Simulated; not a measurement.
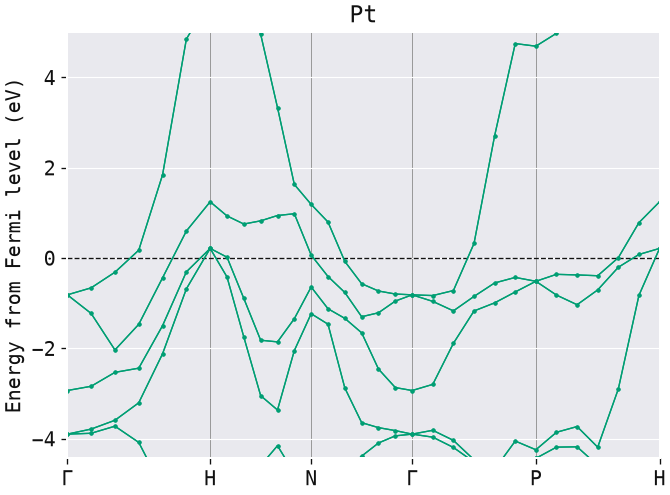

Band structure of bcc Pt, space group Im-3m (No. 229), 1 atom in the primitive cell (cubic a = 3.168 Å). PBEsol, all-electron LAPW, relativistic spinors, spin-orbit coupling, no magnetisation, 9×9×9 k mesh, Fermi-Dirac smearing of 0.05 eV. Energies are counted from the Fermi level. The path has few k points, so lines between them are rough.

A metal: bands cross the Fermi level along this path. At P the nearest levels lie 0.52 eV below and 4.69 eV above the Fermi level.

The k mesh is thin for a metal, so its Fermi level is uncertain. The cell is at −11 GPa in this functional. This isn't the form of Pt at room conditions, which is fcc. Bands are joined in order of energy, so crossings between the computed points show as kinks or gaps.

The PBEsol band structure with spin-orbit coupling behind this took 66 s (wall time) on one thread of Arm Neoverse V1, with a peak memory of 0.45 GiB. The host was shared, so the time is rough. The program was a development build.
